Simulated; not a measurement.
# Band-structure calculation of ScPt

System: ScPt (P4/mmm, 2 atoms in the cell).
Method: DFT, LDA, all-electron LAPW, scalar-relativistic, no spin polarisation.

The structure derives from an entry of the Crystallography Open Database. It belongs to a series of runs on one base structure; here: zz strain of +2 %. Figures and captions count atoms from 1; the log counts them from 0 in places.

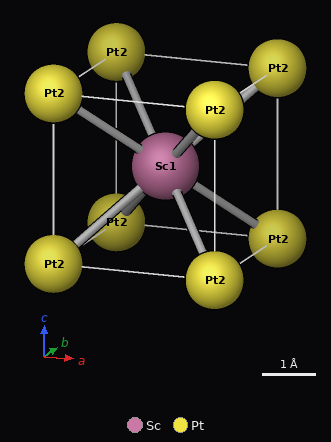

Figure 1. The input geometry (ball-and-stick view of the cell of the calculation, seen slightly off an axis; atoms are numbered from 1 in the order of the input). Near neighbours in the crystal (not all of them lie inside the picture): Sc has 8 Pt at 2.85 Å; Pt has 8 Sc at 2.85 Å.

**Input**
```yaml
crystal:
  lattice:
    - [3.27, 0.0, 0.0]
    - [0.0, 3.27, 0.0]
    - [0.0, 0.0, 3.3354]
  atoms:
    - { symbol: Sc, position: [0.5, 0.5, 0.5] }
    - { symbol: Pt, position: [0.0, 0.0, 0.0] }
kpoints:
  mp_grid: { grid: [10, 10, 10] }
  band_path:
    path:
      - [0.0, 0.0, 0.0]
      - [0.0, 0.5, 0.0]
      - [0.5, 0.5, 0.0]
      - [0.0, 0.0, 0.0]
      - [0.0, 0.0, 0.5]
      - [0.0, 0.5, 0.5]
      - [0.5, 0.5, 0.5]
      - [0.0, 0.0, 0.5]
      - [0.0, 0.5, 0.0]
    npoints: 5
scf:
  occupations: { method: fermi_dirac, width: 0.05 }
hamiltonian:
  xc: lda
  pseudopotentials: { kind: all_electron, lapw: { basis_error: 0.00025 } }
output:
  forces: true
  stress: true
  eigenvalues: true
```

Run as:
```bash
dft run input.yaml --threads 1 --pin off --max-ram 3072MiB --backend cpu --events-out ev --progress --plain --runs-dir out
```

**The program's output**
```
LAPW: plane waves up to 8.421 Å⁻¹, error target 2.5e-4 eV per atom; small_component_spin mean_spin; Sc in spheres of 1.378 Å, 17 of its electrons in bands, Dirac shells []; Pt in spheres of 1.473 Å, 42 of its electrons in bands, Dirac shells [] (how accurate: hamiltonian.pseudopotentials.lapw.basis_error, Limitations)
Engine: dft, x86_64-unknown-linux-gnu
Pseudopotentials: kind: all_electron
Pseudopotential: Sc, LAPW, valence charge 17, lapw/all_electron/scalar/gaussian/Sc, Koelling and Harmon's equation, gaussian nucleus
Pseudopotential: Pt, LAPW, valence charge 42, lapw/all_electron/scalar/gaussian/Pt, Koelling and Harmon's equation, gaussian nucleus
Functional definition: SPW92
  exchange = slater_x
  correlation = pw_c
Crystal: 2 atoms, lattice volume = 35.665 Å³
Basis set: ecut = 270.15674392837224 eV, 365 PW (Γ), exchange–correlation at level 2
Bands: 36, of which v1, the nominal top of the filled ones, is band 30 counted from 1 (29 counted from 0)
Symmetry: 16 space group operations
Space group: P4/mmm (ITA 123), of the structure as read, at distance tolerance 3.3e-5 Å
k-points: 126 of 1000
Non-local potential: Sc, projectors of the file, none
Non-local potential: Pt, projectors of the file, none
Initial density: superposition of atomic densities (chi_scale 0.1, normalization cell, long waves kept (reshape's long-wave potential 0.00 eV rms))
Initial wavefunctions: plane waves of lowest kinetic energy (no species holds an atomic orbital)
Functional: x = slater, c = lda
iter 1 solved again at ethr=5.83e-4 eV; its pass at ethr=1.00e-1 eV (dr2=3.44e-1 eV) is discarded
SCF iter   1: F=—  HF=-521431.503994 eV  |F-HF|=—  |Δ(HF+E_count)|=         —  Δρ=3.16e-2  dr2=3.44e-1  ethr=5.83e-4  ⟨swp⟩=2.5  Hψ=28902  notcnv=0
preconditioner: auto → Kerker (q_TF=auto, 2.967 Å⁻¹)  [metal: Δε(μ)=0.025 eV  Ē_g=6.688 eV  σ=0.050 eV  W_gap=0.13  n_scr=18 (ndim 8)  ℏωp=22.4 eV  f_vac=0.000  D(μ)=2.05/eV (n_scr^D=18)]
SCF iter   2: F=—  HF=-521431.568125 eV  |F-HF|=—  |Δ(HF+E_count)|=   6.41e-2  Δρ=3.92e-2  dr2=1.11e0  ethr=5.83e-4  ⟨swp⟩=2.7  Hψ=14125  notcnv=0  defer=2
SCF iter   3: F=—  HF=-521430.789201 eV  |F-HF|=—  |Δ(HF+E_count)|=   7.79e-1  Δρ=1.38e-2  dr2=1.22e-1  ethr=5.83e-4  ⟨swp⟩=2.0  Hψ=13358  notcnv=0
iter 4 solved again at ethr=1.38e-5 eV; its pass at ethr=2.06e-4 eV (dr2=8.13e-3 eV) is discarded
SCF iter   4: F=—  HF=-521430.752430 eV  |F-HF|=—  |Δ(HF+E_count)|=         —  Δρ=4.24e-3  dr2=8.13e-3  ethr=1.38e-5  ⟨swp⟩=2.0  Hψ=23056  notcnv=0
the basis was enlarged: its passes take 405.4 KiB over the memory plan, 1 of 1 planned eigensolver slots
SCF iter   5: F=—  HF=-521430.754094 eV  |F-HF|=—  |Δ(HF+E_count)|=   1.66e-3  Δρ=3.73e-3  dr2=9.51e-3  ethr=1.38e-5  ⟨swp⟩=2.0  Hψ=13608  notcnv=0
SCF iter   6: F=—  HF=-521430.751426 eV  |F-HF|=—  |Δ(HF+E_count)|=   2.67e-3  Δρ=1.72e-3  dr2=2.40e-3  ethr=1.38e-5  ⟨swp⟩=2.0  Hψ=12712  notcnv=0
SCF iter   7: F=—  HF=-521430.751008 eV  |F-HF|=—  |Δ(HF+E_count)|=   4.18e-4  Δρ=4.10e-4  dr2=5.02e-5  ethr=4.06e-6  ⟨swp⟩=2.0  Hψ=13594  notcnv=0
SCF iter   8: F=—  HF=-521430.751014 eV  |F-HF|=—  |Δ(HF+E_count)|=   5.62e-6  Δρ=2.34e-4  dr2=3.48e-5  ethr=8.51e-8  ⟨swp⟩=2.0  Hψ=13608  notcnv=0
SCF iter   9: F=—  HF=-521430.751009 eV  |F-HF|=—  |Δ(HF+E_count)|=   4.74e-6  Δρ=6.44e-5  dr2=1.97e-6  ethr=5.89e-8  ⟨swp⟩=2.0  Hψ=13608  notcnv=0
SCF iter  10: F=—  HF=-521430.751008 eV  |F-HF|=—  |Δ(HF+E_count)|=   7.93e-7  Δρ=1.64e-5  dr2=1.09e-7  ethr=3.34e-9  ⟨swp⟩=2.0  Hψ=13608  notcnv=0
SCF iter  11: F=-521430.751008 eV  HF=-521430.751008 eV  |F-HF|=1.54e-8  |Δ(HF+E_count)|=   2.90e-8  Δρ=4.58e-6  dr2=1.20e-8  ethr=1.85e-10  ⟨swp⟩=2.0  Hψ=13608  notcnv=0
SCF 1 converged in 11 iterations: F = -521430.751008 eV  dr2 = 1.20e-8
```

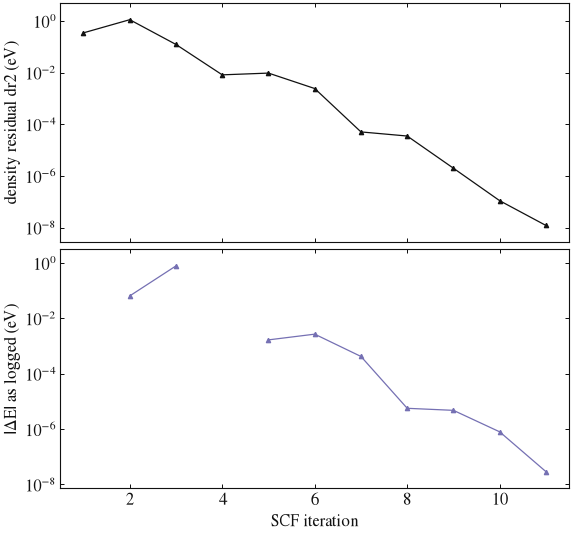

Figure 2. Convergence of the self-consistent field: density residual dr2 and size of the energy change against the SCF iteration. The residual comes down, with one marked jump up, by a factor of about 3, at step 2.

```
NSCF: frozen V_eff on 41 k-points
SCF converged after 11 iterations
Free energy (F): -521430.751008 eV
Harris-Foulkes:  -521430.751008 eV  (|F-HF|=1.54e-8)
Internal energy: -521430.736326 eV  (E = F + TS)
E sigma→0 (E₀):  -521430.743667 eV
Entropy (-TS):   -0.014682 eV (-7.341 meV/atom)
Fermi energy:    18.993729 eV
--- Per-component energies (eV) ---
  E_band       = -5975.344230
  E_kinetic    = 589333.015737
  E_xc         = -10429.892897
  E_electrostatic = -1100333.859166  (all electrons and nuclei)
  E_smearing   = -0.014682  (= −TS)
  E_closure    = 0.000000  (closes the sum)
  E_atoms      = -521415.675686  (free atoms, spherical and without spin; not in F)
  Σ components = -521430.751008   (vs F -521430.751008, Δ=0.00e0)
  Basis errors (estimates in eV, not in F): energy 4.8e-5 per atom: plane waves 3.9e-5 (2.0e-5 summed), levels above the bands 1.8e-66, relativity 3.6e-9, radial functions 9.1e-6, core shells 4.0e-8; eigenvalues (radial functions only) 3.9e-7; not estimated: angular momenta, meshes, grids; target (lapw.basis_error) 2.5e-4; muffin-tin radii Sc 1.378 Å, Pt 1.473 Å
--- Forces (eV/Å), atoms counted from 1 ---
  atom   1  Sc    -0.00000000     0.00000000     0.00000000
  atom   2  Pt    -0.00000000     0.00000000     0.00000000
  max |Σ_I F_I| component: 1.30e-29 eV/Å
--- Stress (GPa, compression-positive) ---
       -8.045257       0.000000       0.000000
        0.000000      -8.045257       0.000000
        0.000000       0.000000      -8.055726
  P = ⅓ Tr σ = -8.0487 GPa (-80.487 kbar)
--- Band table (eV; the first three rows and the last of 126) ---
  k-point 0: bands = ["-363.5830", "-363.5830", "-363.5827", "-284.0750", "-284.0714", "-284.0708", "-284.0708", "-284.0694", "-79.6874", "-48.2837", "-48.2837", "-48.2836", "-48.2810", "-48.2805", "-48.2805", "-48.2804", "-33.7942", "-33.7942", "-33.7884", "-30.3825", "-9.1922", "-9.1760", "-9.1760", "10.9920", "13.8931", "13.8969", "16.1769", "16.1769", "16.2763", "20.3049", "20.4608", "22.3413", "22.3461", "22.3461", "25.7966", "26.3333"]
  k-point 1: bands = ["-363.5830", "-363.5830", "-363.5827", "-284.0750", "-284.0714", "-284.0708", "-284.0708", "-284.0694", "-79.6874", "-48.2837", "-48.2837", "-48.2836", "-48.2811", "-48.2805", "-48.2805", "-48.2804", "-33.7940", "-33.7940", "-33.7917", "-30.3800", "-9.2124", "-9.1752", "-9.1752", "11.1656", "13.9541", "14.0038", "16.1465", "16.1465", "16.3078", "20.1746", "20.4730", "22.0101", "22.0101", "22.2776", "25.0830", "26.8848"]
  k-point 2: bands = ["-363.5830", "-363.5830", "-363.5827", "-284.0750", "-284.0714", "-284.0708", "-284.0708", "-284.0694", "-79.6872", "-48.2837", "-48.2837", "-48.2836", "-48.2811", "-48.2805", "-48.2805", "-48.2804", "-33.8002", "-33.7933", "-33.7933", "-30.3737", "-9.2649", "-9.1731", "-9.1731", "11.6601", "14.1243", "14.3027", "16.0689", "16.0689", "16.3931", "19.8267", "20.3823", "21.3510", "21.3510", "22.1092", "23.7334", "28.1843"]
  k-point 125: bands = ["-363.5830", "-363.5830", "-363.5827", "-284.0750", "-284.0714", "-284.0708", "-284.0708", "-284.0694", "-79.6852", "-48.2839", "-48.2839", "-48.2835", "-48.2811", "-48.2805", "-48.2805", "-48.2804", "-33.8251", "-33.8251", "-33.8105", "-30.3237", "-9.3653", "-9.3653", "-9.3406", "14.7135", "14.7821", "14.7821", "17.4293", "17.5132", "17.5813", "17.6420", "17.6420", "21.8699", "22.4995", "22.5893", "27.6680", "27.6680"]
```

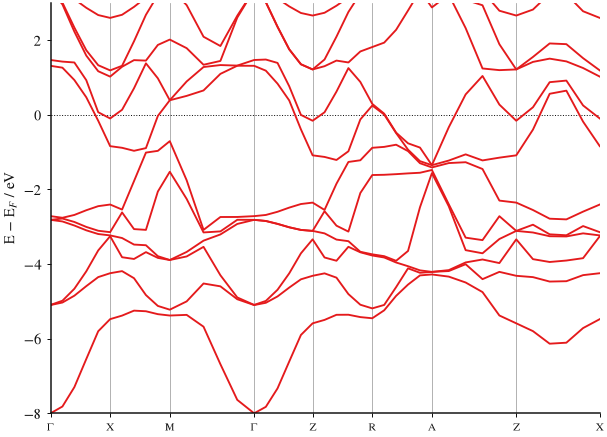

Figure 3. Band structure along Γ–X–M–Γ–Z–R–A–Z–X, with energies from the Fermi level. Bands cross the Fermi level: a metal at this level of theory.

**Key numbers**

```csv
quantity,value
outcome,converged
space group (tolerance 0.01 Å),P4/mmm (123)
electrons in bands,59
free energy,−521430.7510 eV
Fermi energy,18.994 eV
pressure,−8.05 GPa
electronic character,metal
largest force (length of the vector),under 0.001 eV/Å
hardware,"1 thread of Intel Xeon (Granite Rapids), 64 GiB of memory available, shared host"
wall time,30 s
peak memory,0.66 GiB
```

**Notes**

Spin–orbit coupling is left out, which matters for Pt. The cell is under a tension of 8.0 GPa at this level, so it is not at its volume of zero pressure.
